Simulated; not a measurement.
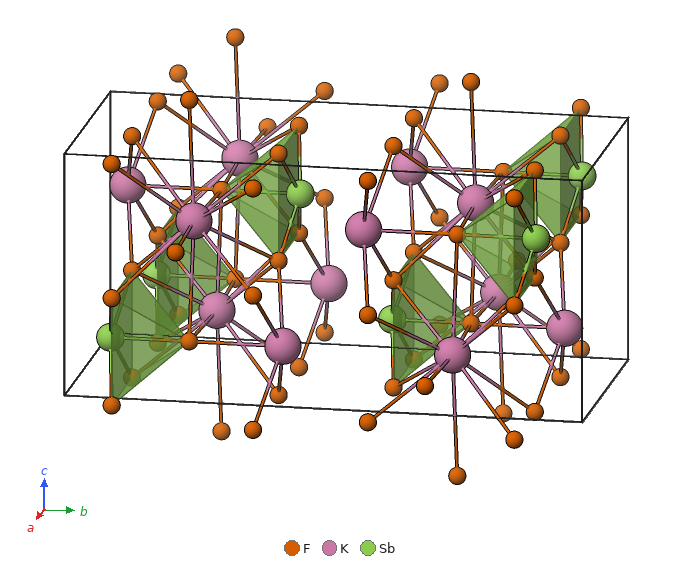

A polyhedral rendering, viewed slightly off an axis. Atoms at the boundary of the conventional unit cell (the box) are drawn once for each face, edge or corner they touch. A few atoms beyond the faces are included.

The cell is given by a = 6.286 Å, b = 13.763 Å, c = 6.535 Å, α = 90.00°, β = 90.00°, γ = 90.00°.

The composition is K2SbF5.

Q: State the lattice type.

A: Base-centred orthorhombic.

Q: Which atoms are bonded to Sb?

A: Five F in a distorted square pyramidal arrangement at about 2.0 to 2.1 Å.

Q: Describe the connectivity.

A: The contacts within bonding distance build K2SbF5 layers parallel to (010).

Q: What polyhedra appear, and what do they share?

A: The polyhedra are SbF5 square pyramids; they share no atoms with one another.

Provenance: a structure as deposited in the Crystallography Open Database, scaled to 102.1 % of the listed volume; not relaxed. It went into a calculation with the program.

At this level of theory the cell isn't at rest (forces up to 1.4 eV/Å), so its distances can differ from those at equilibrium, the more so the softer the solid.

Time and hardware: the run behind this (16 atoms in its input) needed 2.6 min of wall time on one thread (processor not recorded). The program was a development build.
